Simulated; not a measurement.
Single-point calculation of Ta35PN18 (part 2 of 2)

Continued. System: Ta35PN18 (defect cell, 54 atoms in the cell). Method: DFT PBE, scalar-relativistic, plane waves, PAW, spin-polarised; cutoff 420 eV, 3×3×1 k-mesh, Gaussian smearing of 0.05 eV, collinear spins. The structure derives from a Materials Project entry.

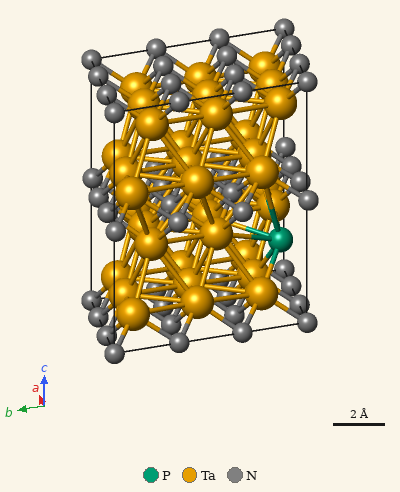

Fig. 1: The input geometry (ball-and-stick view of the cell of the calculation, seen at an oblique angle). An atom can appear more than once, as a periodic image.

## What the program printed, continued
```
  k-point 0 ↑: bands = ["-49.3810", "-49.3614", "-49.3604", "-49.3591", "-49.3580", "-49.3426", "-49.3371", "-49.3341", "-49.3163", "-49.3159", ... 85 levels left out ..., "-15.7224", "-15.7203", "-15.7202", "-15.7123", "-15.7108", "-15.7104", "-15.7033", "-15.7031", "-15.6970", "-15.6969", "-15.6910", "-15.6778", "-15.6733", "-15.6732", "-15.6692", "-15.6598", "-15.6596", "-15.6554", "-15.6551", "-15.6513", "-15.6512", "-15.6445", "-15.6152", "-15.6152", "-15.6122", "-15.5948", "-15.5946", "-15.5932", "-15.5883",
      "-15.5831", "-15.5830", "-15.5687", "-15.5685", "-15.5633", "-15.5632", "-15.5469", "-15.5467", "-15.5451", "-15.5311", "-15.5283", "-15.5281", "-15.4981", "-15.4761", "-15.4761", "-15.4139", "1.9193", "2.1723", "2.5301", "2.5347", "2.5353", "2.5462", "2.5468", "2.5583", "2.5723", "2.5729", "2.5822", "2.7082", "2.7087", "2.7850", "2.7852", "3.1092", "3.3156", "3.3174", "8.1617", "10.4638", "10.9615", "11.0290", "11.0611", "11.0615",
      "11.0687", "11.0692", "11.1547", "11.2715", "11.2778", "11.2782", "11.4047", "11.4056", "11.5841", "11.6790", "11.7353", "11.7360", "11.8905", "11.9837", "12.1092", "12.1096", "12.3777", "12.4499", "12.4503", "12.4802", "12.4893", "12.4896", "12.5052", "12.5287", "12.5296", "12.7195", "12.7204", "12.7391", "12.9742", "12.9746", "12.9787", "13.0341", "13.0355", "13.0822", "13.1216", "13.1231", "13.1247", "13.1550", "13.1554", "13.2185",
      "13.2197", "13.2499", "13.2615", "13.2630", "13.3699", "13.3712", "13.4800", "13.7085", "13.7089", "14.5098", "15.1495", "15.2426", "15.2431", "15.2764", "15.2797", "15.3780", "15.5445", "15.5471", "15.6990", "15.9054", "15.9056", "15.9959", "15.9972", "16.1388", "16.1579", "16.1595", "16.2995", "16.3236", "16.3478", "16.3480", "16.4618", "16.4719", "16.4726", "16.5228", "16.5905", "16.5915", "16.6253", "16.6260", "16.7544", "16.7552",
      "16.7582", "16.8518", "16.8531", "17.0813", "17.2237", "17.2504", "17.2545", "17.3574", "17.4118", "17.4384", "17.4389", "17.4869", "17.5351", "17.5354", "17.5563", "17.5570", "17.6341", "17.6353", "17.6354", "18.3153", "18.3158", "18.6025", "18.7878", "19.1551", "19.1567", "19.4163", "19.4176", "19.4343", "19.5084", "19.5601", "19.5608", "19.6069", "19.6091", "19.6816", "19.6839", "19.7295", "19.8012", "19.8222", "19.8233", "19.8850",
      "19.9573", "19.9581", "19.9908", "20.0306", "20.0491", "20.0586", "20.0616", "20.1928", "20.1933", "20.2123", "20.2392"]
  k-point 1 ↑: bands = ["-49.3773", "-49.3684", "-49.3647", "-49.3555", "-49.3521", "-49.3452", "-49.3353", "-49.3326", "-49.3192", "-49.3177", ... 85 levels left out ..., "-15.7424", "-15.7418", "-15.7347", "-15.7286", "-15.7218", "-15.7136", "-15.7103", "-15.7062", "-15.7022", "-15.6880", "-15.6781", "-15.6763", "-15.6746", "-15.6709", "-15.6651", "-15.6619", "-15.6537", "-15.6491", "-15.6461", "-15.6446", "-15.6405", "-15.6378", "-15.6325", "-15.6254", "-15.6241", "-15.6211", "-15.6152", "-15.6144", "-15.6101",
      "-15.6089", "-15.5986", "-15.5874", "-15.5803", "-15.5788", "-15.5740", "-15.5697", "-15.5622", "-15.5476", "-15.5400", "-15.5193", "-15.5120", "-15.5040", "-15.4802", "-15.4671", "-15.4236", "2.0392", "2.2380", "2.3126", "2.4221", "2.4782", "2.4810", "2.5537", "2.6354", "2.6464", "2.6533", "2.6627", "2.7141", "2.7277", "2.7447", "2.7455", "3.1079", "3.3123", "3.3207", "8.1929", "10.7335", "10.8470", "11.0124", "11.0773", "11.1168",
      "11.2064", "11.2611", "11.2634", "11.3369", "11.3486", "11.3792", "11.3929", "11.4434", "11.5409", "11.5742", "11.7148", "11.7473", "11.9200", "12.0570", "12.1711", "12.2156", "12.2455", "12.2925", "12.3819", "12.3856", "12.4793", "12.5205", "12.5860", "12.6477", "12.6496", "12.6781", "12.7692", "12.7769", "12.7894", "12.8303", "12.8372", "12.8852", "12.8930", "12.9169", "12.9200", "12.9771", "12.9922", "13.0122", "13.0827", "13.1244",
      "13.1763", "13.1770", "13.1969", "13.2072", "13.2382", "13.3236", "13.4373", "13.5165", "13.7405", "14.9029", "14.9764", "15.1988", "15.2680", "15.3917", "15.4499", "15.6143", "15.6717", "15.7475", "15.8430", "15.9437", "15.9826", "16.0819", "16.1298", "16.1875", "16.2683", "16.3188", "16.3280", "16.4098", "16.4190", "16.4677", "16.4716", "16.5985", "16.6369", "16.6392", "16.6543", "16.7083", "16.7532", "16.7925", "16.8047", "16.8797",
      "16.8884", "16.9433", "16.9603", "17.0381", "17.0783", "17.1390", "17.2258", "17.2625", "17.3069", "17.3585", "17.3667", "17.3919", "17.4057", "17.4520", "17.5168", "17.5596", "17.5700", "17.6830", "17.7407", "17.7795", "18.0561", "18.4696", "18.4882", "18.6269", "18.6476", "18.7459", "18.7491", "18.8110", "19.0423", "19.1009", "19.2087", "19.2125", "19.2859", "19.4069", "19.5076", "19.5329", "19.6000", "19.7851", "19.9387", "20.0625",
      "20.0758", "20.1127", "20.1743", "20.2125", "20.2347", "20.2727", "20.2890", "20.3606", "20.4286", "20.4768", "20.5539"]
  k-point 2 ↑: bands = ["-49.3773", "-49.3684", "-49.3646", "-49.3556", "-49.3521", "-49.3452", "-49.3353", "-49.3325", "-49.3196", "-49.3181", ... 85 levels left out ..., "-15.7425", "-15.7419", "-15.7341", "-15.7288", "-15.7221", "-15.7136", "-15.7101", "-15.7056", "-15.7025", "-15.6882", "-15.6777", "-15.6763", "-15.6747", "-15.6711", "-15.6651", "-15.6617", "-15.6535", "-15.6490", "-15.6463", "-15.6445", "-15.6405", "-15.6381", "-15.6326", "-15.6252", "-15.6242", "-15.6212", "-15.6151", "-15.6142", "-15.6101",
      "-15.6092", "-15.5987", "-15.5874", "-15.5804", "-15.5786", "-15.5741", "-15.5697", "-15.5621", "-15.5476", "-15.5398", "-15.5192", "-15.5121", "-15.5042", "-15.4802", "-15.4670", "-15.4236", "2.0392", "2.2383", "2.3125", "2.4213", "2.4784", "2.4807", "2.5543", "2.6363", "2.6467", "2.6529", "2.6632", "2.7131", "2.7277", "2.7447", "2.7454", "3.1078", "3.3136", "3.3195", "8.1929", "10.7334", "10.8472", "11.0122", "11.0775", "11.1167",
      "11.2063", "11.2616", "11.2637", "11.3368", "11.3481", "11.3794", "11.3920", "11.4432", "11.5410", "11.5749", "11.7152", "11.7466", "11.9196", "12.0576", "12.1716", "12.2160", "12.2449", "12.2926", "12.3820", "12.3856", "12.4793", "12.5209", "12.5868", "12.6474", "12.6495", "12.6784", "12.7687", "12.7772", "12.7888", "12.8307", "12.8368", "12.8852", "12.8933", "12.9174", "12.9201", "12.9760", "12.9922", "13.0126", "13.0831", "13.1248",
      "13.1752", "13.1779", "13.1964", "13.2067", "13.2397", "13.3231", "13.4368", "13.5147", "13.7407", "14.9025", "14.9770", "15.1969", "15.2695", "15.3918", "15.4519", "15.6137", "15.6719", "15.7471", "15.8431", "15.9484", "15.9803", "16.0806", "16.1296", "16.1881", "16.2678", "16.3185", "16.3274", "16.4106", "16.4187", "16.4675", "16.4702", "16.5980", "16.6373", "16.6393", "16.6543", "16.7083", "16.7537", "16.7924", "16.8052", "16.8795",
      "16.8880", "16.9430", "16.9598", "17.0376", "17.0767", "17.1400", "17.2260", "17.2616", "17.3086", "17.3590", "17.3658", "17.3923", "17.4058", "17.4524", "17.5147", "17.5597", "17.5690", "17.6841", "17.7409", "17.7804", "18.0573", "18.4710", "18.4886", "18.6280", "18.6482", "18.7459", "18.7502", "18.8091", "19.0418", "19.1020", "19.2080", "19.2114", "19.2868", "19.4060", "19.5073", "19.5322", "19.6002", "19.7866", "19.9387", "20.0617",
      "20.0748", "20.1124", "20.1741", "20.2118", "20.2332", "20.2733", "20.2877", "20.3608", "20.4268", "20.4771", "20.5526"]
  k-point 4 ↓: bands = ["-49.3773", "-49.3686", "-49.3644", "-49.3558", "-49.3519", "-49.3453", "-49.3353", "-49.3325", "-49.3195", "-49.3180", ... 85 levels left out ..., "-15.7424", "-15.7419", "-15.7344", "-15.7285", "-15.7219", "-15.7136", "-15.7101", "-15.7059", "-15.7023", "-15.6882", "-15.6780", "-15.6763", "-15.6747", "-15.6710", "-15.6650", "-15.6618", "-15.6536", "-15.6490", "-15.6463", "-15.6445", "-15.6406", "-15.6379", "-15.6326", "-15.6252", "-15.6241", "-15.6212", "-15.6151", "-15.6143", "-15.6101",
      "-15.6091", "-15.5986", "-15.5874", "-15.5804", "-15.5788", "-15.5740", "-15.5698", "-15.5621", "-15.5475", "-15.5398", "-15.5194", "-15.5120", "-15.5041", "-15.4802", "-15.4671", "-15.4236", "2.0392", "2.2383", "2.3124", "2.4212", "2.4782", "2.4810", "2.5542", "2.6364", "2.6464", "2.6533", "2.6633", "2.7132", "2.7274", "2.7447", "2.7453", "3.1078", "3.3135", "3.3196", "8.1929", "10.7335", "10.8472", "11.0125", "11.0775", "11.1167",
      "11.2064", "11.2615", "11.2635", "11.3366", "11.3484", "11.3793", "11.3924", "11.4430", "11.5414", "11.5745", "11.7151", "11.7466", "11.9197", "12.0572", "12.1712", "12.2159", "12.2451", "12.2924", "12.3820", "12.3858", "12.4792", "12.5204", "12.5866", "12.6477", "12.6492", "12.6782", "12.7689", "12.7771", "12.7892", "12.8302", "12.8372", "12.8853", "12.8930", "12.9175", "12.9194", "12.9763", "12.9923", "13.0129", "13.0830", "13.1252",
      "13.1756", "13.1780", "13.1970", "13.2068", "13.2402", "13.3232", "13.4361", "13.5152", "13.7403", "14.9026", "14.9766", "15.1981", "15.2689", "15.3918", "15.4510", "15.6140", "15.6720", "15.7472", "15.8432", "15.9462", "15.9815", "16.0810", "16.1296", "16.1880", "16.2679", "16.3188", "16.3277", "16.4102", "16.4186", "16.4680", "16.4710", "16.5983", "16.6371", "16.6395", "16.6544", "16.7084", "16.7536", "16.7921", "16.8048", "16.8793",
      "16.8879", "16.9433", "16.9604", "17.0381", "17.0771", "17.1392", "17.2259", "17.2620", "17.3082", "17.3587", "17.3662", "17.3919", "17.4061", "17.4518", "17.5156", "17.5601", "17.5699", "17.6834", "17.7411", "17.7803", "18.0568", "18.4694", "18.4884", "18.6270", "18.6476", "18.7457", "18.7503", "18.8095", "19.0421", "19.1009", "19.2083", "19.2128", "19.2862", "19.4065", "19.5070", "19.5328", "19.6000", "19.7860", "19.9387", "20.0624",
      "20.0759", "20.1122", "20.1748", "20.2123", "20.2340", "20.2724", "20.2883", "20.3606", "20.4282", "20.4766", "20.5532"]
--- Löwdin populations: 54 sites ---
  site symbol       q [e]    m [muB]
     0      P      5.1286     0.0000
     1     Ta     12.5801     0.0000
     2     Ta     12.4877     0.0000
     3     Ta     12.5560     0.0000
     4     Ta     12.4876     0.0000
     5     Ta     12.5559     0.0000
     6     Ta     12.4879     0.0000
     7     Ta     12.5557     0.0000
     8     Ta     12.4878     0.0000
     9     Ta     12.5555     0.0000
    10     Ta     12.5546     0.0000
    11     Ta     12.5695     0.0000
    12     Ta     12.4881     0.0000
    13     Ta     12.5561     0.0000
    14     Ta     12.5763     0.0000
    15     Ta     12.5519     0.0000
    16     Ta     12.4878     0.0000
    17     Ta     12.5562     0.0000
    18     Ta     12.5645     0.0000
    19     Ta     12.4790     0.0000
    20     Ta     12.5467     0.0000
    21     Ta     12.5563     0.0000
    22     Ta     12.5644     0.0000
    23     Ta     12.4796     0.0000
    24     Ta     12.5645     0.0000
    25     Ta     12.4788     0.0000
    26     Ta     12.5678     0.0000
    27     Ta     12.5598     0.0000
    28     Ta     12.5680     0.0000
    29     Ta     12.5597     0.0000
    30     Ta     12.5469     0.0000
    31     Ta     12.5562     0.0000
    32     Ta     12.5467     0.0000
    33     Ta     12.5564     0.0000
    34     Ta     12.5677     0.0000
    35     Ta     12.5590     0.0000
    36      N      5.6676    -0.0000
    37      N      5.6860     0.0000
    38      N      5.6755    -0.0000
    39      N      5.6783    -0.0000
    40      N      5.6756    -0.0000
    41      N      5.6781    -0.0000
    42      N      5.6679    -0.0000
    43      N      5.6859     0.0000
    44      N      5.6682    -0.0000
    45      N      5.6861     0.0000
    46      N      5.6791    -0.0000
    47      N      5.6702    -0.0000
    48      N      5.6787    -0.0000
    49      N      5.6706    -0.0000
    50      N      5.6757    -0.0000
    51      N      5.6781    -0.0000
    52      N      5.6791    -0.0000
    53      N      5.6702    -0.0000
  spilling = 0.006879 (of n_electrons = 550.000000)
--- Band densities, each state counted as filled ---
  window                                       electrons  max residual (eV)  cut levels
  e_range: [-0.25, 0.25]             5.666667 + 5.666667             3.5e-6           0
  e_range: [-1.2, 0]               11.555556 + 11.555556             7.5e-6           0
  e_range: [0, 1.2]                16.555556 + 16.555556             3.9e-6           0
```

## Key numbers

- outcome: converged
- electrons treated: 550
- free energy: −355338.6592 eV
- Fermi energy: 19.226 eV
- gap on the k-point mesh: none (metallic)
- net moment of the cell: 0.00 μB
- integrated absolute moment: 0.00 μB
- largest force (length of the vector): 0.045 eV/Å
- wall time: 12 min (CPU time 1.5 h)
- peak memory: 10 GiB

## Remarks

The program warns: no lower state was ruled out. Spin–orbit coupling is left out, which matters for Ta. The k-point mesh may be coarse for a cell of this size, so the results may not be converged.

Hardware: 8 threads of Arm Neoverse V1. The host was shared, and the program was a development build.
